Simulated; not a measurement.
**Single-point calculation, with input and output: YN**

- system: YN (Fm-3m, 2 atoms in the cell)
- method: independent-particle optics of PBE bands, plane waves, PAW, no spin polarisation

The structure derives from an entry of the Crystallography Open Database. The geometry comes from this level: r2SCAN. It belongs to a series of runs on one base structure; here: scissors to the HSE06 direct gap. Figures and captions count atoms from 1; the log counts them from 0 in places.

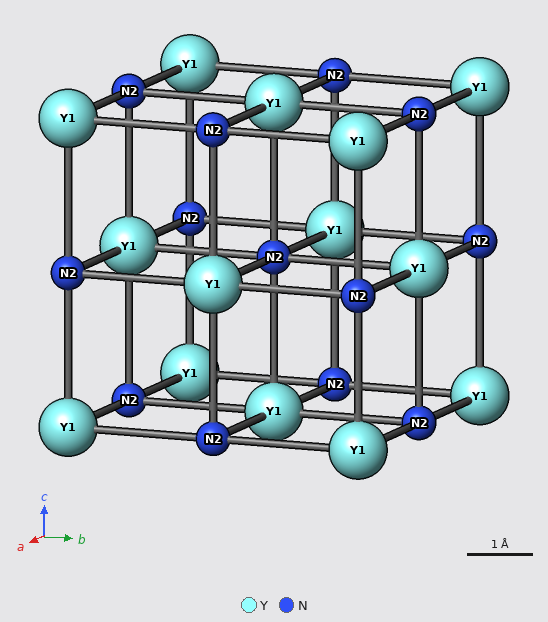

**Figure 1.** The structure (ball-and-stick view of the cell 4 times as large as that of the calculation, set on its symmetry axes, seen slightly off an axis; atoms are numbered from 1 in the order of the input). An atom can appear more than once, as a periodic image.

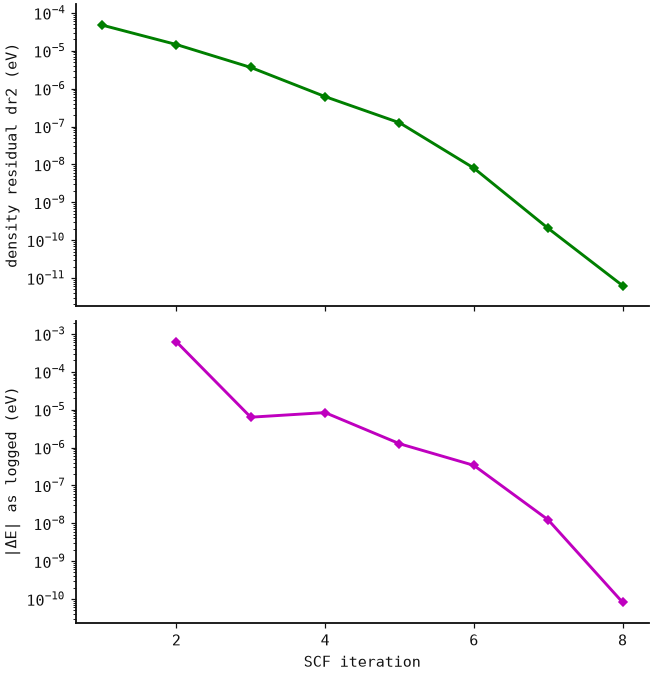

**Figure 2.** Convergence of the self-consistent field: density residual dr2 and size of the energy change against the SCF iteration. The residual falls at every step.

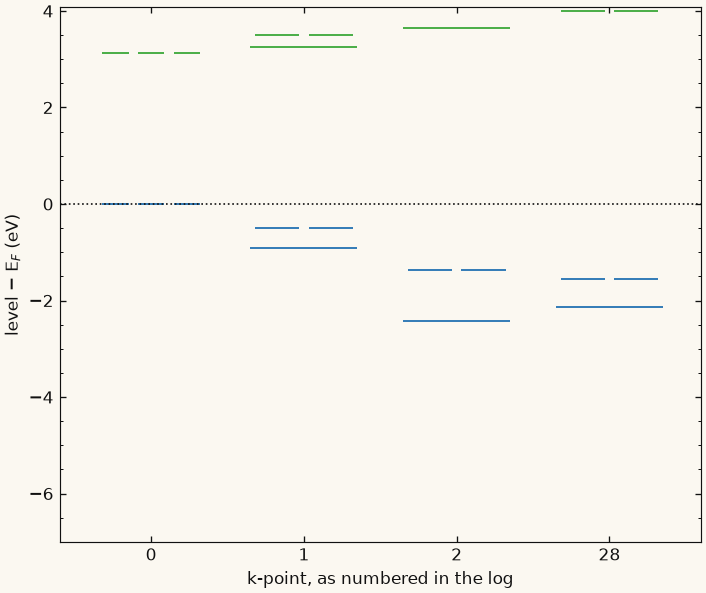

**Figure 3.** Kohn–Sham levels near the Fermi level (dotted) at the few k-points that the log prints; levels within 0.02 eV of each other stand side by side. Among these points the highest filled and lowest empty levels are 3.13 eV apart; the gap on the full mesh, 0.20 eV, has an edge at a point that isn't printed.

The input that produced these results follows, with the program's output.

### The input
```yaml
crystal:
  lattice:
    - [0.0, 2.4480479768, 2.4480479768]
    - [2.4480479768, 0.0, 2.4480479768]
    - [2.4480479768, 2.4480479768, 0.0]
  atoms:
    - { symbol: "Y", position: [0.0, 0.0, 0.0] }
    - { symbol: "N", position: [0.5, 0.5, 0.5] }
kpoints:
  mp_grid: { grid: [8, 8, 8] }
hamiltonian:
  xc: pbe
scf:
  occupations: { method: fixed }
output:
  optics:
    e_range: [0, 12]
    de: 0.05
    sigma: 0.1
    bands: { spectra_wanted_up_to: 12 }
    scissors: 0.969
  write_density: true
  write_potential: true
  elf: true
  volumetric_format: npy
```

Launched with:
```bash
dft run input.yaml --threads 4 --pin off --max-ram 3686MiB --backend cpu --events-out ev --progress --plain --runs-dir out
```

### The program's output
```
Engine: dft, aarch64-unknown-linux-gnu
Pseudopotentials: kind: paw
Pseudopotential: Y, paw, valence charge 11, recommended cutoff 420 eV (normal), Y.paw
Pseudopotential: N, paw, valence charge 5, recommended cutoff 420 eV (normal), N.paw
Functional definition: PBE
  parameter kappa = 0.804
  parameter beta = 0.06672455060314922
  exchange = pbe_x(kappa = kappa, mu = beta*pi^2/3)
  correlation = pbe_c(beta = beta)
Crystal: 2 atoms, lattice volume = 29.342 Å³
Basis set: ecut = 420 eV, 537 PW (Γ)
Bands: 12, of which v1, the nominal top of the filled ones, is band 8 counted from 1 (7 counted from 0)
Symmetry: 48 space group operations
Space group: Fm-3m (ITA 225), of the structure as read, at distance tolerance 3.1e-5 Å
k-points: 29 of 512
Non-local potential: Y, projectors of the file, l = 0: 3, l = 1: 2, l = 2: 2, l = 3: 1
Non-local potential: N, projectors of the file, l = 0: 2, l = 1: 2, l = 2: 1
PAW form: soft (Blöchl's): semilocal exchange-correlation on the pseudo side does not see the compensation charge
PAW one-centre angular grid: Y, 590 points (default); XC on 64 Gauss nodes
PAW one-centre angular grid: N, 110 points (default); XC on 64 Gauss nodes
Initial density: superposition of atomic densities (neutral atoms: chi_scale 0, normalization atom), corrected by the library's trained network
Initial wavefunctions: pseudopotential atomic-orbital guess
Functional: x = pbe(κ = 0.804, μ = 0.2195149727645171), c = pbe(β = 0.06672455060314922)
SCF iter   1: F=—  HF=-4236.079125 eV  |F-HF|=—  |Δ(HF+E_count)|=         —  Δρ=4.71e-4  dr2=4.76e-5  ethr=1.77e-3  ⟨swp⟩=4.0  Hψ=1668  notcnv=0  defer=38
preconditioner: auto → none  [insulator: Δε(μ)=0.200 eV  Ē_g=16.978 eV  n_scr=8 (ndim 8)  ℏωp=25.6 eV  f_vac=0.000  ε∞_Penn≈3.3]
SCF iter   2: F=—  HF=-4236.078503 eV  |F-HF|=—  |Δ(HF+E_count)|=   6.22e-4  Δρ=2.81e-4  dr2=1.46e-5  ethr=2.97e-7  ⟨swp⟩=2.4  Hψ=864  notcnv=0  defer=40
SCF iter   3: F=—  HF=-4236.078509 eV  |F-HF|=—  |Δ(HF+E_count)|=   6.32e-6  Δρ=1.51e-4  dr2=3.63e-6  ethr=9.10e-8  ⟨swp⟩=2.0  Hψ=441  notcnv=0  defer=34
SCF iter   4: F=—  HF=-4236.078518 eV  |F-HF|=—  |Δ(HF+E_count)|=   8.36e-6  Δρ=7.51e-5  dr2=6.16e-7  ethr=2.27e-8  ⟨swp⟩=2.0  Hψ=451  notcnv=0
SCF iter   5: F=—  HF=-4236.078519 eV  |F-HF|=—  |Δ(HF+E_count)|=   1.26e-6  Δρ=3.08e-5  dr2=1.26e-7  ethr=3.85e-9  ⟨swp⟩=2.2  Hψ=456  notcnv=0
SCF iter   6: F=—  HF=-4236.078519 eV  |F-HF|=—  |Δ(HF+E_count)|=   3.38e-7  Δρ=6.98e-6  dr2=7.99e-9  ethr=7.87e-10  ⟨swp⟩=2.2  Hψ=468  notcnv=0
SCF iter   7: F=—  HF=-4236.078519 eV  |F-HF|=—  |Δ(HF+E_count)|=   1.23e-8  Δρ=1.04e-6  dr2=2.05e-10  ethr=5.00e-11  ⟨swp⟩=2.1  Hψ=466  notcnv=0
SCF iter   8: F=-4236.078519 eV  HF=-4236.078519 eV  |F-HF|=3.64e-12  |Δ(HF+E_count)|=  8.19e-11  Δρ=1.81e-7  dr2=6.32e-12  ethr=1.00e-12  ⟨swp⟩=2.7  Hψ=1423  notcnv=0
SCF 1 converged in 8 iterations: F = -4236.078519 eV  dr2 = 6.32e-12
  greatest PAW one-centre occupation: 0.993 electrons in one spin orbital (limit 2), on the Y atom at site 0 (counted from 0), in its partial waves of l = 0
NSCF: frozen V_eff on 29 k-points
Optics k sum: 0 of 29 k-points
Optics k sum: 2 of 29 k-points
Optics k sum: 3 of 29 k-points
Optics k sum: 5 of 29 k-points
Optics k sum: 6 of 29 k-points
Optics k sum: 8 of 29 k-points
Optics k sum: 9 of 29 k-points
Optics k sum: 11 of 29 k-points
Optics k sum: 12 of 29 k-points
Optics k sum: 14 of 29 k-points
Optics k sum: 15 of 29 k-points
Optics k sum: 16 of 29 k-points
Optics k sum: 18 of 29 k-points
Optics k sum: 19 of 29 k-points
Optics k sum: 21 of 29 k-points
Optics k sum: 22 of 29 k-points
Optics k sum: 24 of 29 k-points
Optics k sum: 25 of 29 k-points
Optics k sum: 27 of 29 k-points
Optics k sum: 28 of 29 k-points
Optics k sum: 29 of 29 k-points
Optics k sum: 0 of 29 k-points
Optics k sum: 2 of 29 k-points
Optics k sum: 3 of 29 k-points
Optics k sum: 5 of 29 k-points
Optics k sum: 6 of 29 k-points
Optics k sum: 8 of 29 k-points
Optics k sum: 9 of 29 k-points
Optics k sum: 11 of 29 k-points
Optics k sum: 12 of 29 k-points
Optics k sum: 14 of 29 k-points
Optics k sum: 15 of 29 k-points
Optics k sum: 16 of 29 k-points
Optics k sum: 18 of 29 k-points
Optics k sum: 19 of 29 k-points
Optics k sum: 21 of 29 k-points
Optics k sum: 22 of 29 k-points
Optics k sum: 24 of 29 k-points
Optics k sum: 25 of 29 k-points
Optics k sum: 27 of 29 k-points
Optics k sum: 28 of 29 k-points
Optics k sum: 29 of 29 k-points
output.optics: what the bands over the 18 summed would add to eps1, eps2 and the energy-loss function is held between a lower and an upper bound (7 Lanczos steps). eps1, eps2 and their loss function (loss_summed_bands) are given on every row as the summed bands alone make them. Along an axis, on a row where the two bounds hold the loss function to about 1 % of the greater of itself and 0.5 % of |1/eps|, its cell (loss_completed) is given, with the completed eps1 and eps2 that it is formed of (a cell that is left empty reads nan in the table and null in the record). The two bounds hold it so along every axis on all 241 rows up to 12.000 eV. The run works to bound the rows up to 12.000 eV and no higher ones: a peak of the loss function over that energy may be left empty with no warning. To have the run work for it, set output.optics.bands.spectra_wanted_up_to to a higher energy. perfect_screening_sum, loss_f_sum_n_eff and, beside carriers, perfect_screening_limit are those of loss_summed_bands: over the bounded function the two sums would run over rows that are not all bounded, and lack what the bands left out lay past the top of the energy grid. Bounded is said of the bands left out alone, which are those that the basis at basis.ecutwfc holds: it says nothing of that cutoff, of the k-point mesh, of what the sum inside its cells errs by (eps2_relative_error), of the factors of all_electron_strengths, nor of how far the SCF is converged. The bands left out are taken at the k-points, and what their mean over the points' cells stands off that by is in neither bound: the run's estimate of it, which the test of a row counts in, is 0.06 % of |eps| at the most among the values given; where the mean stood off by over 0.5 % the points' spread read 0.1 to 3 times that
SCF converged after 8 iterations
Free energy (F): -4236.078519 eV
Harris-Foulkes:  -4236.078519 eV  (|F-HF|=3.64e-12)
Internal energy: -4236.078519 eV  (E = F + TS)
E sigma→0 (E₀):  -4236.078519 eV
Fermi energy:    11.913239 eV
--- Per-component energies (eV) ---
  E_band       = -51.022187
  E_kinetic    = 437.189045
  E_local      = -606.419517  (includes V_loc(G=0)·N_el)
  E_nonlocal   = 94.733411
  E_hartree    = 186.809028
  E_xc         = -235.648420
  E_vxc        = -278.406151  (∫ρ·V_xc dr)
  E_paw        = -2952.116308  (= ΣΔE_a)
  E_vpaw       = -71.737184  (= ΣTr[D̂ρ^β])
  E_aug_tail   = 0.000097  (compensation charges beyond the density's cutoff)
  E_ewald      = -1160.625855
  E_smearing   = -0.000000  (= −TS)
  E_closure    = 0.000000  (closes the sum)
  Σ components = -4236.078519   (vs F -4236.078519, Δ=0.00e0)
--- Band table (eV; the first three rows and the last of 29) ---
  k-point 0: bands = ["-28.9072", "-8.5645", "-8.5645", "-8.5645", "-0.9657", "11.9132", "11.9132", "11.9132", "15.0473", "15.0473", "15.0473", "16.0412"]
  k-point 1: bands = ["-28.8902", "-8.7492", "-8.5768", "-8.5768", "-0.7065", "11.0098", "11.4161", "11.4161", "15.1579", "15.4203", "15.4203", "16.8958"]
  k-point 2: bands = ["-28.8489", "-9.1588", "-8.6061", "-8.6061", "-0.0994", "9.4950", "10.5500", "10.5500", "15.5708", "16.3781", "16.3781", "18.4241"]
  k-point 28: bands = ["-28.7518", "-9.1487", "-9.1487", "-8.9690", "-0.0673", "9.7742", "10.3683", "10.3683", "15.9049", "15.9049", "19.1754", "19.8027"]
```

### File rho_z.tsv
```
# z_ang	rho[e/angstrom^3]
# format = dft-planar-average/11
# lattice	0.000000000	2.448047977	2.448047977
# lattice	2.448047977	0.000000000	2.448047977
# lattice	2.448047977	2.448047977	0.000000000
# sites	2
# site	39	0.000000000	0.000000000	0.000000000
# site	7	2.448047977	2.448047977	2.448047977
0.000000	7.453075e-1
0.144253	7.354743e-1
0.288505	7.025662e-1
0.432758	6.425937e-1
0.577010	5.620263e-1
0.721263	4.802326e-1
0.865516	4.203220e-1
1.009768	3.983356e-1
1.154021	4.173428e-1
1.298273	4.643948e-1
1.442526	5.155139e-1
1.586779	5.507291e-1
1.731031	5.626705e-1
1.875284	5.507291e-1
2.019537	5.155139e-1
2.163789	4.643948e-1
2.308042	4.173428e-1
2.452294	3.983356e-1
2.596547	4.203220e-1
2.740800	4.802326e-1
2.885052	5.620263e-1
3.029305	6.425937e-1
3.173557	7.025662e-1
3.317810	7.354743e-1
```

### File v_z.tsv
```
# z_ang	v_es[eV]	v_tot[eV]
# format = dft-planar-average/11
# xc	pbe
# density_cutoff_ev	1680
# datasets	Y=:simpson_from_first_knot:soft	N=:simpson_from_first_knot:soft
# lattice	0.000000000	2.448047977	2.448047977
# lattice	2.448047977	0.000000000	2.448047977
# lattice	2.448047977	2.448047977	0.000000000
# sites	2
# site	39	0.000000000	0.000000000	0.000000000
# site	7	2.448047977	2.448047977	2.448047977
0.000000	-1.275547e0	-1.339913e1
0.144253	-9.859378e-1	-1.306924e1
0.288505	-1.386223e-1	-1.209421e1
0.432758	1.216055e0	-1.052410e1
0.577010	2.967913e0	-8.494361e0
0.721263	4.965397e0	-6.213428e0
0.865516	6.830841e0	-4.128225e0
1.009768	8.053128e0	-2.780627e0
1.154021	8.439764e0	-2.357334e0
1.298273	8.130241e0	-2.700007e0
1.442526	7.511577e0	-3.389043e0
1.586779	6.996404e0	-3.975827e0
1.731031	6.805102e0	-4.199061e0
1.875284	6.996404e0	-3.975827e0
2.019537	7.511577e0	-3.389043e0
2.163789	8.130241e0	-2.700007e0
2.308042	8.439764e0	-2.357334e0
2.452294	8.053128e0	-2.780627e0
2.596547	6.830841e0	-4.128225e0
2.740800	4.965397e0	-6.213428e0
2.885052	2.967913e0	-8.494361e0
3.029305	1.216055e0	-1.052410e1
3.173557	-1.386223e-1	-1.209421e1
3.317810	-9.859378e-1	-1.306924e1
```

### File optics_head.txt
```
# E[eV]	eps2_xx	eps2_yy	eps2_zz	eps2_xy	eps2_xz	eps2_yz	eps1_xx	eps1_yy	eps1_zz	eps1_xy	eps1_xz	eps1_yz	loss_summed_bands_xx	loss_summed_bands_yy	loss_summed_bands_zz	eps1_completed_xx	eps1_completed_yy	eps1_completed_zz	eps2_completed_xx	eps2_completed_yy	eps2_completed_zz	loss_completed_xx	loss_co
# format = dft-optics/6
# eps_inf(xx yy zz) = 9.595181 9.595181 9.595181
# eps_inf_bands = all
# eps_inf_summed_bands(xx yy zz) = 9.506965 9.506965 9.506965
# eps_inf_completed(xx yy zz) = 9.595181 9.595181 9.595181
# k_sum = mesh_cells
# eps2_relative_error = 0.0023
# eps_inf_relative_error = 0.0041
# f_sum_n_eff(xx yy zz) = 12.080102 12.080102 12.080102 of n_electrons = 16.000000
# f_sum_n_eff_momentum_only(xx yy zz) = 12.526750 12.526750 12.526750
# loss_f_sum_n_eff(xx yy zz) = 13.195059 13.195059 13.195059
# perfect_screening_sum(xx yy zz) = 0.894814 0.894814 0.894814
# perfect_screening_sum_on_rows(xx yy zz) = 0.894814 0.894814 0.894814
# the maxima of the summed bands' own loss function (the loss_summed_bands columns) are measured between the rows too: peak_sampling_summed_bands says what part of their heights the rows count for, and missed_extrema_summed_bands lists those of which they count for under four fifths, the half width
# peak_sampling_summed_bands_xx(least_part_sampled least_sampled_at_ev n_extrema n_missed) = 9.962367e-1 11.317536568669288 8 0
# peak_sampling_summed_bands_yy(least_part_sampled least_sampled_at_ev n_extrema n_missed) = 9.962367e-1 11.317536568669285 8 0
# peak_sampling_summed_bands_zz(least_part_sampled least_sampled_at_ev n_extrema n_missed) = 9.962367e-1 11.317536568669283 8 0
# peak_sampling_completed and missed_extrema_completed say the same of the loss function that is bounded in the bands left out (the loss_completed columns), of its maxima between two points that are bounded alone
# peak_sampling_completed_xx(least_part_sampled least_sampled_at_ev n_extrema n_missed) = 9.969138e-1 11.315914111509496 8 0
# peak_sampling_completed_yy(least_part_sampled least_sampled_at_ev n_extrema n_missed) = 9.969138e-1 11.315914111509494 8 0
# peak_sampling_completed_zz(least_part_sampled least_sampled_at_ev n_extrema n_missed) = 9.969138e-1 11.315914111509494 8 0
# n_bands = 18
# n_bands_set_by = photon_energy
# the loss_summed_bands columns' heights are not shown to be converged in n_bands (drawn for output.optics.bands)
# valid_up_to_ev = 18.014636
# least_direct_gap_ev = 5.889063e-1 at k(fractional) = 0.000000 -0.500000 -0.500000, k_point = 20, channel = 0, bands = 7 8 (counted from 0)
# evaluated_top_ev = 65.700000
# all_electron_strengths = true
# band_completion = completed
# the eps1, eps2 and loss_summed_bands columns, and eps_inf_summed_bands or eps1_interband_at_0, are the summed bands' own on every row. eps_inf is eps_inf_completed where that is given along all three axes. loss_summed_bands is the loss function of that eps1 and eps2 (beside carriers the total's).
# response = whole
# tolerance = 0.01
# method = lanczos_chains
# lanczos_steps = 7
# chains_run = together
# ended_by = wanted_rows_settled
# boundable_up_to_ev = 18.014636
# wanted_up_to_ev = 12.000000
# the run works to bound the rows up to wanted_up_to_ev and no higher ones, so that a peak of the completed columns over that energy may read nan with no warning: a higher spectra_wanted_up_to under output.optics.bands (a deck at auto types it in the place of auto) has the run work for it too
# change_inside_cells = 0.0006 (estimated)
# the bands left out are taken at the k-points, and what their mean over the points' cells stands off that by is in neither bound: this much, as a part of |eps| at the most among the values given, which the test of a row counts in (under method = linear_solves it holds an estimate of how far a sum a
# bound_at_0(xx yy zz) = bounded bounded bounded
# rows_by_bound_xx(bounded bounds_too_wide limited_by_band_error limited_by_mesh_spread above_boundable_range not_finite) = 241 0 0 0 0 0
# rows_by_bound_yy(bounded bounds_too_wide limited_by_band_error limited_by_mesh_spread above_boundable_range not_finite) = 241 0 0 0 0 0
# rows_by_bound_zz(bounded bounds_too_wide limited_by_band_error limited_by_mesh_spread above_boundable_range not_finite) = 241 0 0 0 0 0
# bounded_ranges_ev_xx = 0.000000-12.000000
# bounded_ranges_ev_yy = 0.000000-12.000000
# bounded_ranges_ev_zz = 0.000000-12.000000
```

### Summary

```csv
quantity,value
outcome,converged
space group (tolerance 0.01 Å),Fm-3m (225)
electrons treated,16
free energy,−4236.0785 eV
Fermi energy,11.913 eV
gap on the k-point mesh,0.20 eV
hardware,"4 threads of Arm Neoverse V2, 24 GiB of memory available, shared host"
wall time,2.1 s (CPU time 6.6 s)
peak memory,0.5 GiB
```
